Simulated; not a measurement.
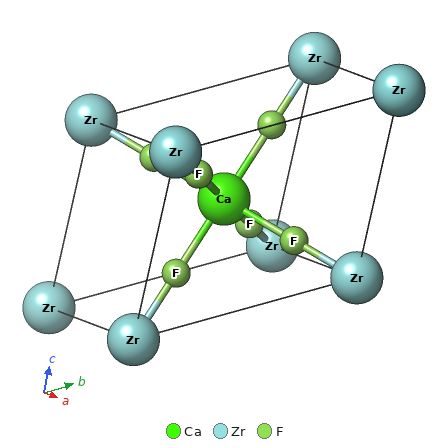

System: CaZrF₆, space group Fm-3m (No. 225). The picture shows the cell.

Input of the run:
```
crystal:
  lattice:
    - [0.0, 4.2662005239, 4.2662005239]
    - [4.2662005239, 0.0, 4.2662005239]
    - [4.2662005239, 4.2662005239, 0.0]
  atoms:
    - { symbol: Ca, position: [0.5, 0.5, 0.5] }
    - { symbol: Zr, position: [0.0, 0.0, 0.0] }
    - { symbol: F, position: [0.7638881683, 0.2361118317, 0.2361118317] }
    - { symbol: F, position: [0.2361118317, 0.7638881683, 0.7638881683] }
    - { symbol: F, position: [0.2361118317, 0.7638881683, 0.2361118317] }
    - { symbol: F, position: [0.7638881683, 0.2361118317, 0.7638881683] }
    - { symbol: F, position: [0.2361118317, 0.2361118317, 0.7638881683] }
    - { symbol: F, position: [0.7638881683, 0.7638881683, 0.2361118317] }
kpoints:
  mp_grid: { grid: [4, 4, 4] }
hamiltonian:
  xc: r2scan
scf:
  occupations: { method: fixed }
dielectric: {}
```

Launched with:
```bash
dft run input.yaml --threads 4 --pin off --max-ram 5529MiB --backend cpu --events-out ev --progress --plain --runs-dir out
```

Computed with an electronic-structure code: Born effective charges by linear response at the zone centre, in units of the proton charge, Cartesian axes of the given cell; DFT, r2SCAN, plane waves, PAW. Level: r2SCAN, no spin polarisation.

- periodic directions: 3
- potentials: PAW
- wave cutoff: 500 eV
- k mesh: 4×4×4

What does the calculation give for the mean Born effective charge of each atom? The cases: Ca; Zr; F 1; F 2; F 3; F 4; F 5; F 6.

The largest in size is that of Zr, 4.49 e, and the charges add up to 0.00 e. F 1, F 2, F 3, F 4, F 5 and F 6 are equally anisotropic; for F 1: its diagonal components run from −2.28 to −0.63 e.

```
atom  mean Born effective charge (e)  Born charge xx (e)  Born charge zz (e)
  Ca                            2.59               2.588               2.588
  Zr                            4.49               4.489               4.489
 F 1                           -1.18              -2.283              -0.628
 F 2                           -1.18              -2.283              -0.628
 F 3                           -1.18              -0.628              -0.628
 F 4                           -1.18              -0.628              -0.628
 F 5                           -1.18              -0.628              -2.283
 F 6                           -1.18              -0.628              -2.283
```

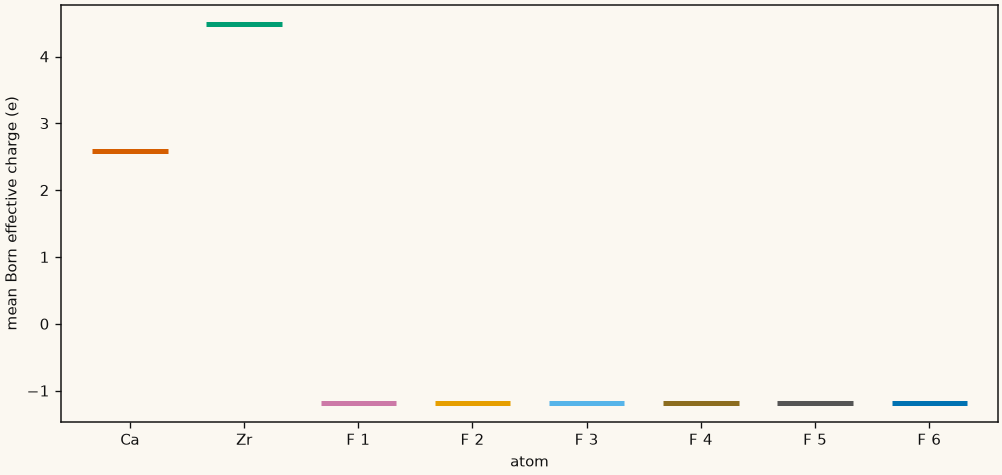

The run behind this (8 atoms in its input) took 40 s (wall time) on 4 threads of Arm Neoverse N1, with a peak memory of 1.8 GiB. The host was shared, so the time is rough. The program was a development build.
